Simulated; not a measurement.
**HfO₂: a failed or faulty run and its cure**

System: HfO₂ (3 atoms in the cell).
Method of the first run: DFT, PBE, plane waves, PAW, Ueff = 40 eV on Hf d, no spin polarisation.

The structure derives from an entry of the Crystallography Open Database. Some settings of this run were made unusual or wrong on purpose. Text and figures count atoms from 1; the logs count them from 0 in places.

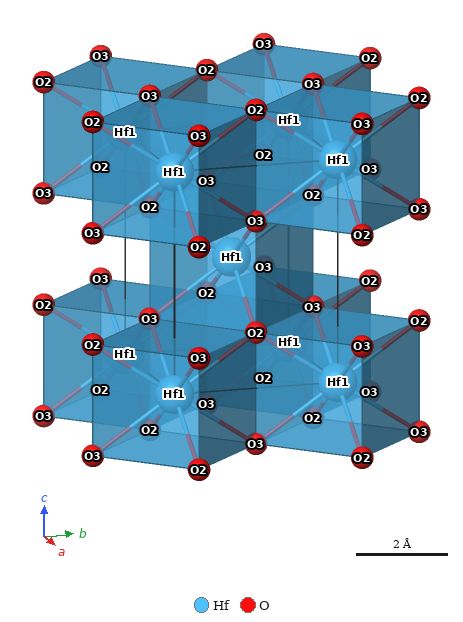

**Figure 1.** The input geometry (polyhedral view of the cell 2 times as large as that of the calculation, set on its symmetry axes, seen slightly off an axis; polyhedra are completed across the faces of the cell; atoms are numbered from 1 in the order of the input). An atom can appear more than once, as a periodic image.

The input, the first run:
```yaml
crystal:
  lattice:
    - [0.0, 2.6762460493, 2.5488057612]
    - [2.6762460493, 0.0, 2.5488057612]
    - [2.6762460493, 2.6762460493, 0.0]
  atoms:
    - { symbol: Hf, position: [0.0, 0.0, 0.0] }
    - { symbol: O, position: [0.25, 0.25, 0.25] }
    - { symbol: O, position: [0.75, 0.75, 0.75] }
basis:
  ecutwfc: 420
kpoints:
  mp_grid: { grid: [8, 8, 8] }
hamiltonian:
  xc: pbe
  hubbard: { sites: [{ species: Hf, l: d, u_eff: 40.0 }] }
scf:
  occupations: { method: gaussian, width: 0.05 }
  max_iter: 50
output:
  forces: true
  eigenvalues: true
  stress: true
```

Command:
```bash
dft run input.yaml --threads 2 --pin off --max-ram 5120MiB --backend cpu --events-out ev --progress --plain --runs-dir out
```

Hardware: 2 threads of Intel Xeon @ 2.50GHz (Skylake/Cascade Lake), 189 GiB of memory available, shared host.

Output, shortened to warnings, some set-up lines, iterations and results (the first run):
```
Basis set: ecut = 420 eV, 709 PW (Γ), exchange–correlation on 50×50×54 points (8 copies of the dense FFT grid, shifted against one another)
Symmetry: 16 space group operations
k-points: 59 of 512
Initial density: superposition of atomic densities (chi_scale 0.1, normalization cell, long waves kept (reshape's long-wave potential 0.00 eV rms))
[...]
SCF iter   1: F=—  HF=-16839.427301 eV  |F-HF|=—  |Δ(HF+E_count)|=         —  Δρ=1.27e-1  dr2=5.74e0  ethr=3.10e-3  ⟨swp⟩=4.6  Hψ=4988  notcnv=0
SCF iter   2: F=—  HF=-16840.871633 eV  |F-HF|=—  |Δ(HF+E_count)|=    1.44e0  Δρ=6.56e-2  dr2=5.92e-1  ethr=3.10e-3  ⟨swp⟩=3.2  Hψ=3259  notcnv=0
SCF iter   3: F=—  HF=-16841.689938 eV  |F-HF|=—  |Δ(HF+E_count)|=   8.18e-1  Δρ=2.14e-2  dr2=1.61e-1  ethr=1.56e-3  ⟨swp⟩=3.0  Hψ=2805  notcnv=0
SCF iter   4: F=—  HF=-16842.036518 eV  |F-HF|=—  |Δ(HF+E_count)|=   3.47e-1  Δρ=2.14e-3  dr2=1.07e-3  ethr=4.23e-4  ⟨swp⟩=3.7  Hψ=3325  notcnv=0
SCF iter   5: F=—  HF=-16842.035351 eV  |F-HF|=—  |Δ(HF+E_count)|=   1.17e-3  Δρ=2.02e-3  dr2=6.02e-4  ethr=2.82e-6  ⟨swp⟩=3.6  Hψ=4007  notcnv=0
SCF iter   6: F=—  HF=-16842.036851 eV  |F-HF|=—  |Δ(HF+E_count)|=   1.50e-3  Δρ=3.47e-4  dr2=2.87e-5  ethr=1.58e-6  ⟨swp⟩=3.0  Hψ=2703  notcnv=0
SCF iter   7: F=—  HF=-16842.036857 eV  |F-HF|=—  |Δ(HF+E_count)|=   6.25e-6  Δρ=2.06e-5  dr2=1.66e-7  ethr=7.54e-8  ⟨swp⟩=3.1  Hψ=2866  notcnv=0
SCF iter   8: F=-16842.036858 eV  HF=-16842.036858 eV  |F-HF|=2.91e-9  |Δ(HF+E_count)|=   3.71e-7  Δρ=6.09e-6  dr2=7.36e-9  ethr=2.63e-10  ⟨swp⟩=10.0  Hψ=8961  notcnv=0
SCF 1 converged in 8 iterations: F = -16842.036858 eV  dr2 = 7.36e-9
SCF converged after 8 iterations
Free energy (F): -16842.036858 eV
Harris-Foulkes:  -16842.036858 eV  (|F-HF|=2.91e-9)
Internal energy: -16842.036858 eV  (E = F + TS)
E sigma→0 (E₀):  -16842.036858 eV
Fermi energy:    18.130160 eV
--- Per-component energies (eV) ---
  E_band       = -43.769987
  E_kinetic    = 778.715092
  E_local      = -6035.144932  (includes V_loc(G=0)·N_el)
  E_nonlocal   = -1146.196188
  E_hartree    = 2725.619090
  E_xc         = -449.008300
  E_vxc        = -455.666451  (∫ρ·V_xc dr)
  E_hubbard    = 8.413522  (on-site DFT+U / exact-exchange correction)
  E_vhub       = 7.892933  (the Hubbard potential's part of the band-sum identity)
  E_paw        = -7243.057579  (= ΣΔE_a)
  E_vpaw       = 1355.380961  (= ΣTr[D̂ρ^β])
  E_aug_tail   = 0.005142  (compensation charges beyond the density's cutoff)
  E_ewald      = -5481.382706
  E_smearing   = -0.000000  (= −TS)
  E_closure    = -0.000000  (closes the sum)
  Σ components = -16842.036858   (vs F -16842.036858, Δ=0.00e0)
--- Forces (eV/Å), atoms counted from 1 ---
  atom   1  Hf     0.00000000     0.00000000     0.00000000
  atom   2  O     -0.00000000     0.00000000     0.00000000
  atom   3  O     -0.00000000     0.00000000     0.00000000
  max |Σ_I F_I| component: 5.55e-17 eV/Å
--- Stress (GPa, compression-positive) ---
       58.065113       0.000000       0.000000
        0.000000      58.065113      -0.000000
        0.000000       0.000000      73.309716
  P = ⅓ Tr σ = 63.1466 GPa (631.466 kbar)
Occupation matrices written to [file]
```

> What should be changed in this input?

This input holds a deliberate fault: an enormous or negative U (`hamiltonian.hubbard`). Such a U lies far outside the physical range. The run converged all the same; its numbers are those of the faulty input and shouldn't be used.

A run of the same system that converges differs from this input as follows (lines with − go, lines with + come):
```diff
-  hubbard: { sites: [{ species: Hf, l: d, u_eff: 40.0 }] }
-  max_iter: 50
```

Output, shortened to warnings, some set-up lines, iterations and results (the second run):
```
Basis set: ecut = 420 eV, 709 PW (Γ), exchange–correlation on 50×50×54 points (8 copies of the dense FFT grid, shifted against one another)
Symmetry: 16 space group operations
k-points: 59 of 512
Initial density: superposition of atomic densities (neutral atoms: chi_scale 0, normalization atom), corrected by the library's trained network
[...]
SCF iter   1: F=—  HF=-16861.112416 eV  |F-HF|=—  |Δ(HF+E_count)|=         —  Δρ=2.64e-3  dr2=2.06e-3  ethr=1.77e-3  ⟨swp⟩=4.2  Hψ=4910  notcnv=0
SCF iter   2: F=—  HF=-16861.113469 eV  |F-HF|=—  |Δ(HF+E_count)|=   1.05e-3  Δρ=2.25e-3  dr2=1.52e-3  ethr=5.42e-6  ⟨swp⟩=2.1  Hψ=2872  notcnv=0
SCF iter   3: F=—  HF=-16861.113162 eV  |F-HF|=—  |Δ(HF+E_count)|=   3.07e-4  Δρ=6.73e-4  dr2=6.51e-5  ethr=4.01e-6  ⟨swp⟩=2.0  Hψ=1927  notcnv=0
SCF iter   4: F=—  HF=-16861.113337 eV  |F-HF|=—  |Δ(HF+E_count)|=   1.76e-4  Δρ=1.27e-4  dr2=4.54e-6  ethr=1.71e-7  ⟨swp⟩=2.0  Hψ=2419  notcnv=0
SCF iter   5: F=—  HF=-16861.113339 eV  |F-HF|=—  |Δ(HF+E_count)|=   1.34e-6  Δρ=3.17e-5  dr2=1.76e-7  ethr=1.20e-8  ⟨swp⟩=2.0  Hψ=2448  notcnv=0
SCF iter   6: F=-16861.113339 eV  HF=-16861.113339 eV  |F-HF|=4.70e-8  |Δ(HF+E_count)|=   1.75e-8  Δρ=1.35e-5  dr2=3.52e-8  ethr=2.63e-10  ⟨swp⟩=5.1  Hψ=5656  notcnv=0
SCF 1 converged in 6 iterations: F = -16861.113339 eV  dr2 = 3.52e-8
SCF converged after 6 iterations
Free energy (F): -16861.113339 eV
Harris-Foulkes:  -16861.113339 eV  (|F-HF|=4.70e-8)
Internal energy: -16861.113339 eV  (E = F + TS)
E sigma→0 (E₀):  -16861.113339 eV
Fermi energy:    15.722641 eV
--- Per-component energies (eV) ---
  E_band       = -36.803201
  E_kinetic    = 762.366871
  E_local      = -6057.258153  (includes V_loc(G=0)·N_el)
  E_nonlocal   = -1148.600407
  E_hartree    = 2749.448061
  E_xc         = -445.232397
  E_vxc        = -451.427486  (∫ρ·V_xc dr)
  E_paw        = -7240.459512  (= ΣΔE_a)
  E_vpaw       = 1359.199562  (= ΣTr[D̂ρ^β])
  E_aug_tail   = 0.004903  (compensation charges beyond the density's cutoff)
  E_ewald      = -5481.382706
  E_smearing   = -0.000000  (= −TS)
  E_closure    = 0.000000  (closes the sum)
  Σ components = -16861.113339   (vs F -16861.113339, Δ=0.00e0)
--- Forces (eV/Å), atoms counted from 1 ---
  atom   1  Hf     0.00000000     0.00000000     0.00000000
  atom   2  O     -0.00000000     0.00000000     0.00000000
  atom   3  O     -0.00000000     0.00000000     0.00000000
  max |Σ_I F_I| component: 1.73e-18 eV/Å
--- Stress (GPa, compression-positive) ---
      -25.857534       0.000000       0.000000
        0.000000     -25.857534       0.000000
        0.000000       0.000000      -6.585624
  P = ⅓ Tr σ = -19.4336 GPa (-194.336 kbar)
```

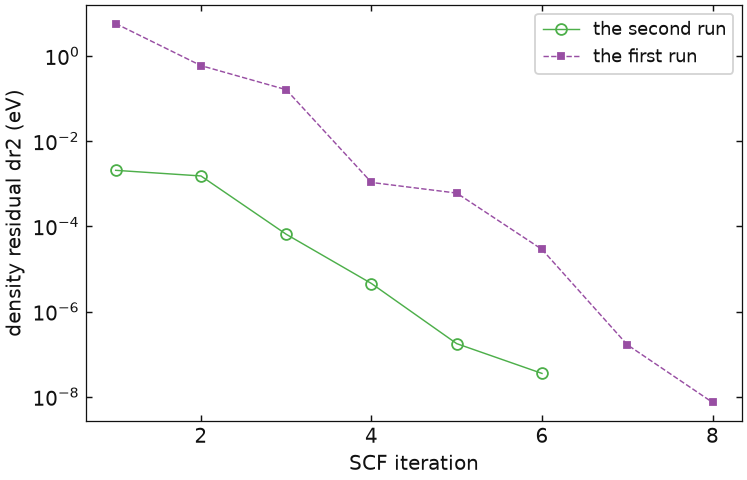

**Figure 2.** Convergence of the two runs: density residual dr2 against the SCF iteration. The second run takes 6 iterations in all, and the first run takes 8.

The two runs side by side:

```csv
quantity,the first run,the second run
outcome,converged,converged
free energy per atom (eV),−5614.0123,−5620.3711
gap on the mesh (eV),2.58,3.06
pressure (GPa),63.15,−19.43
largest force (eV/Å),0.000,0.000
SCF iterations,8,6
irreducible k-points,59,59
plane waves at Γ,709,709
wall time (shared host),7.1 s,3.4 s
```

The total energies belong to different models, so their difference says nothing on which is more stable or more accurate. The gap on the mesh goes from 2.58 to 3.06 eV. The pressure goes from 63.15 to −19.43 GPa. The SCF takes 6 iterations against 8. On the same kind of shared host the second run took about 0.48 times as long. The two runs start from different initial densities, which also moves the count.

Notes on the second run: Spin–orbit coupling is left out, which matters for Hf.
